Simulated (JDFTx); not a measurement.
## Electronic-structure run of BN

- system: BN (2 atoms in the cell)
- method: Kohn-Sham DFT of a periodic cell, BLYP, PseudoDojo-SR-PBE-0.5-standard, no spin polarisation (JDFTx 1.7.0 (patched build))

The structure derives from a Materials Project entry.

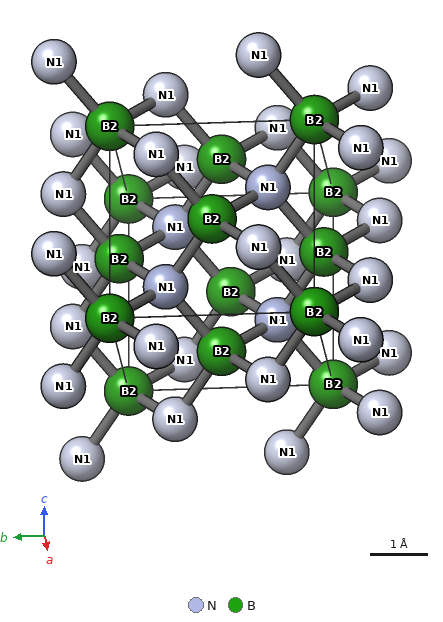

The structure as given in the input (ball-and-stick view of the cell 4 times as large as that of the calculation, set on its symmetry axes, seen at an oblique angle; neighbours outside the cell are drawn fainter; atoms are numbered from 1 in the order of the input). Near neighbours in the crystal (not all of them lie inside the picture): N has 4 B at 1.57 Å; B has 4 N at 1.57 Å.

### Results in brief

| quantity | value |
| --- | --- |
| outcome | converged |
| space group (tolerance 0.01 Å) | F-43m (216) |
| electrons treated | 8 |
| gap on the band path | 4.88 eV |
| hardware | 1 thread of Intel Xeon (Granite Rapids), 16 GiB of memory available, shared host |
| wall time | 2.8 s |
| peak memory | 0.08 GiB |

### Input file
```
lattice \
    0.0000000000     1.8130010000     1.8130010000 \
    1.8130010000     0.0000000000     1.8130010000 \
    1.8130010000     1.8130010000     0.0000000000
latt-scale 1.889726124626 1.889726124626 1.889726124626
coords-type Lattice
ion N      0.2500000000     0.2500000000     0.2500000000 1
ion B      0.0000000000     0.0000000000     0.0000000000 1

ion-species pseudo/N.upf
ion-species pseudo/B.upf
elec-cutoff 42 336
elec-ex-corr gga-x-b88 gga-c-lyp
elec-smearing Fermi 0.0018374661
elec-n-bands 9
electronic-minimize nIterations 30 energyDiffThreshold 1e-06
davidson-band-ratio 1.3
forces-output-coords Cartesian
include path.kpoints
symmetries none
fix-electron-density run.$VAR

dump-name bands.$VAR
dump End Ecomponents EigStats BandEigs Kpoints Forces
```

### File path.kpoints
```
kpoint +0.0000000000 +0.0000000000 +0.0000000000 0.020000000000
kpoint +0.0714285714 +0.0000000000 +0.0714285714 0.020000000000
kpoint +0.1428571429 +0.0000000000 +0.1428571429 0.020000000000
kpoint +0.2142857143 +0.0000000000 +0.2142857143 0.020000000000
kpoint +0.2857142857 +0.0000000000 +0.2857142857 0.020000000000
kpoint +0.3571428571 +0.0000000000 +0.3571428571 0.020000000000
kpoint +0.4285714286 +0.0000000000 +0.4285714286 0.020000000000
kpoint +0.5000000000 +0.0000000000 +0.5000000000 0.020000000000
kpoint +0.5000000000 +0.0833333333 +0.5833333333 0.020000000000
kpoint +0.5000000000 +0.1666666667 +0.6666666667 0.020000000000
kpoint +0.5000000000 +0.2500000000 +0.7500000000 0.020000000000
kpoint +0.4375000000 +0.3125000000 +0.7500000000 0.020000000000
kpoint +0.3750000000 +0.3750000000 +0.7500000000 0.020000000000
kpoint +0.3281250000 +0.3281250000 +0.6562500000 0.020000000000
kpoint +0.2812500000 +0.2812500000 +0.5625000000 0.020000000000
kpoint +0.2343750000 +0.2343750000 +0.4687500000 0.020000000000
kpoint +0.1875000000 +0.1875000000 +0.3750000000 0.020000000000
kpoint +0.1406250000 +0.1406250000 +0.2812500000 0.020000000000
kpoint +0.0937500000 +0.0937500000 +0.1875000000 0.020000000000
kpoint +0.0468750000 +0.0468750000 +0.0937500000 0.020000000000
kpoint +0.0000000000 +0.0000000000 +0.0000000000 0.020000000000
kpoint +0.0833333333 +0.0833333333 +0.0833333333 0.020000000000
kpoint +0.1666666667 +0.1666666667 +0.1666666667 0.020000000000
kpoint +0.2500000000 +0.2500000000 +0.2500000000 0.020000000000
kpoint +0.3333333333 +0.3333333333 +0.3333333333 0.020000000000
kpoint +0.4166666667 +0.4166666667 +0.4166666667 0.020000000000
kpoint +0.5000000000 +0.5000000000 +0.5000000000 0.020000000000
kpoint +0.5250000000 +0.4500000000 +0.5250000000 0.020000000000
kpoint +0.5500000000 +0.4000000000 +0.5500000000 0.020000000000
kpoint +0.5750000000 +0.3500000000 +0.5750000000 0.020000000000
kpoint +0.6000000000 +0.3000000000 +0.6000000000 0.020000000000
kpoint +0.6250000000 +0.2500000000 +0.6250000000 0.020000000000
kpoint +0.5625000000 +0.2500000000 +0.6875000000 0.020000000000
kpoint +0.5000000000 +0.2500000000 +0.7500000000 0.020000000000
kpoint +0.5000000000 +0.2916666667 +0.7083333333 0.020000000000
kpoint +0.5000000000 +0.3333333333 +0.6666666667 0.020000000000
kpoint +0.5000000000 +0.3750000000 +0.6250000000 0.020000000000
kpoint +0.5000000000 +0.4166666667 +0.5833333333 0.020000000000
kpoint +0.5000000000 +0.4583333333 +0.5416666667 0.020000000000
kpoint +0.5000000000 +0.5000000000 +0.5000000000 0.020000000000
kpoint +0.4791666667 +0.4791666667 +0.5416666667 0.020000000000
kpoint +0.4583333333 +0.4583333333 +0.5833333333 0.020000000000
kpoint +0.4375000000 +0.4375000000 +0.6250000000 0.020000000000
kpoint +0.4166666667 +0.4166666667 +0.6666666667 0.020000000000
kpoint +0.3958333333 +0.3958333333 +0.7083333333 0.020000000000
kpoint +0.3750000000 +0.3750000000 +0.7500000000 0.020000000000
kpoint +0.6250000000 +0.2500000000 +0.6250000000 0.020000000000
kpoint +0.5833333333 +0.1666666667 +0.5833333333 0.020000000000
kpoint +0.5416666667 +0.0833333333 +0.5416666667 0.020000000000
kpoint +0.5000000000 +0.0000000000 +0.5000000000 0.020000000000
```

Run as:
```bash
jdftx -c 1 -i bands.in -o bands.out
```

### What the program printed
```
*************** JDFTx 1.7.0 (patched build) ***************

Input parsed successfully to the following command list (including defaults):
[... the input with its defaults ...]

---------- Initializing the Grid ----------
R =
[            0      3.42608      3.42608  ]
[      3.42608            0      3.42608  ]
[      3.42608      3.42608            0  ]
unit cell volume = 80.4305
G =
[  -0.916965   0.916965   0.916965  ]
[   0.916965  -0.916965   0.916965  ]
[   0.916965   0.916965  -0.916965  ]
Minimum fftbox size, Smin = [  40  40  40  ]
Chosen fftbox size, S = [  40  40  40  ]

---------- Initializing tighter grid for wavefunction operations ----------
R =
[            0      3.42608      3.42608  ]
[      3.42608            0      3.42608  ]
[      3.42608      3.42608            0  ]
unit cell volume = 80.4305
G =
[  -0.916965   0.916965   0.916965  ]
[   0.916965  -0.916965   0.916965  ]
[   0.916965   0.916965  -0.916965  ]
Minimum fftbox size, Smin = [  32  32  32  ]
Chosen fftbox size, S = [  32  32  32  ]

---------- Exchange Correlation functional ----------
Initialized LibXC exchange functional 'Becke 88'
Initialized LibXC correlation functional 'Lee, Yang & Parr'

---------- Setting up pseudopotentials ----------
Width of ionic core gaussian charges (only for fluid interactions / plotting) set to 0

Reading pseudopotential file 'pseudo/N.upf':
  'N' pseudopotential, 'PBE' functional
  Generated using ONCVPSP code by D. R. Hamann
  5 valence electrons, 2 orbitals, 4 projectors, 1001 radial grid points, with lMax = 1
    2S    l: 0   occupation:  2.0   eigenvalue: -0.682907
    2P    l: 1   occupation:  3.0   eigenvalue: -0.260548
  Core radius for overlap checks: 1.31 bohrs.

Reading pseudopotential file 'pseudo/B.upf':
  'B' pseudopotential, 'PBE' functional
  Generated using ONCVPSP code by D. R. Hamann
  3 valence electrons, 2 orbitals, 4 projectors, 1001 radial grid points, with lMax = 1
    2S    l: 0   occupation:  2.0   eigenvalue: -0.347027
    2P    l: 1   occupation:  1.0   eigenvalue: -0.132548
  Core radius for overlap checks: 1.18 bohrs.

Initialized 2 species with 2 total atoms.

Folded 50 k-points by 1x1x1 to 50 k-points.

---------- Setting up k-points, bands, fillings ----------
No reducable k-points.
Computing the number of bands and number of electrons
Calculating initial fillings.
nElectrons:   8.000000   nBands: 9   nStates: 50

----- Setting up reduced wavefunction bases (one per k-point) -----
average nbasis = 1043.820 , ideal nbasis = 1045.656

---------- Setting up ewald sum ----------
Optimum gaussian width for ewald sums = 1.556064 bohr.
Real space sum over 1331 unit cells with max indices [  5  5  5  ]
Reciprocal space sum over 2197 terms with max indices [  6  6  6  ]

---------- Allocating electronic variables ----------
Reading n from file 'run.n' ... done
Initializing wave functions:  linear combination of atomic orbitals
Note: number of bands (9) exceeds available atomic orbitals (8)

----------- Band structure minimization -------------
Minimization will be done independently for each quantum number.

---- Minimization of quantum number:     0  [ +0.0000000 +0.0000000 +0.0000000 ]  0.040000000 ----
BandDavidson: Iter:   0  Eband: +0.237831896474242
BandDavidson: Iter:   1  Eband: +0.215663796915718  dEband: -2.216810e-02
BandDavidson: Iter:   2  Eband: +0.213850434657944  dEband: -1.813362e-03
BandDavidson: Iter:   3  Eband: +0.213498867300156  dEband: -3.515674e-04
[... 592 lines of inner loops ...]
BandDavidson: Iter:   5  Eband: +0.207143059854180  dEband: -2.701703e-06
BandDavidson: Iter:   6  Eband: +0.207142532677989  dEband: -5.271762e-07
BandDavidson: Converged (dEband<1.000000e-06)
	FillingsUpdate:  mu: +0.478338762  nElectrons: 8.000000

Dumping 'bands.eigStats' ...
	eMin: -0.313770 at state 0 ( [ +0.000000 +0.000000 +0.000000 ] spin 0 )
	HOMO: +0.419952 at state 20 ( [ +0.000000 +0.000000 +0.000000 ] spin 0 )
	mu  : +0.478339
	LUMO: +0.599286 at state 49 ( [ +0.500000 +0.000000 +0.500000 ] spin 0 )
	eMax: +1.335684 at state 0 ( [ +0.000000 +0.000000 +0.000000 ] spin 0 )
	HOMO-LUMO gap: +0.179334
	Optical gap  : +0.329270 at state 20 ( [ +0.000000 +0.000000 +0.000000 ] spin 0 )
Done!
```
